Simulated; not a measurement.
System: AlNi₃.

The calculation's input:

```
crystal:
  lattice:
    - [0.2814253975, 2.9753507085, 2.9753507085]
    - [2.9753507085, 0.2814253975, 2.9753507085]
    - [2.9753507085, 2.9753507085, 0.2814253975]
  atoms:
    - { symbol: Al, position: [0.5, 0.5, 0.5] }
    - { symbol: Ni, position: [0.25, 0.25, 0.25] }
    - { symbol: Ni, position: [0.0, 0.0, 0.0] }
    - { symbol: Ni, position: [0.75, 0.75, 0.75] }
basis:
  ecutwfc: 520.0
kpoints:
  mp_grid: { grid: [14, 14, 14] }
hamiltonian:
  xc: pbesol
  pseudopotentials: { kind: paw, paw: { folder: soft_1 } }
scf:
  occupations: { method: gaussian, width: 0.15 }
output:
  forces: true
  stress: true
  eigenvalues: true
  write_density: true
  write_potential: true
  elf: true
  volumetric_format: npy
```

Run with:

```sh
dft run input.yaml --threads 4 --pin off --max-ram 8192MiB --backend cpu --events-out ev --progress --plain --runs-dir out
```

Below, planes, directions and counts refer to the conventional cell (a = 3.81 Å, b = 3.81 Å, c = 10.79 Å, α = 90.00°, β = 90.00°, γ = 120.00°).

Space group R-3m; a cell that goes back to a database of computed crystals (as listed there, or changed since), not necessarily the ambient phase; computed without spin polarisation; PAW files of the earlier set (soft_1).

Theory: DFT PBEsol, scalar-relativistic, plane waves, PAW.

> Predict the valence pseudo-density and electron localisation function between the atoms.

Ni–Ni (2.38 Å): ρ at the midpoint is about 0.38 e/Å³; the ELF is about 0.25 at the midpoint; no localised pair shows between them.
Al–Ni (2.38 Å): ρ is about 0.34 e/Å³ halfway; the ELF is about 0.40 at the midpoint.

> Does the calculation give a band gap?

It is gapless in this calculation (a metal or semimetal).

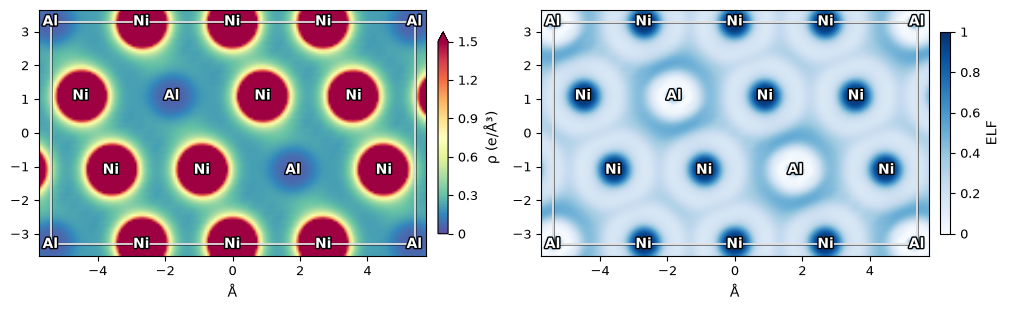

Computed valence pseudo-density and electron localisation function on the (110) plane of the conventional cell, in this order. 

Cost: the PBEsol single point behind this (4 atoms in its input) needed 11 s on 4 threads of AMD EPYC 7R43 (Zen 3), with a peak memory of 0.74 GiB. The host was shared, and the program was a development build.
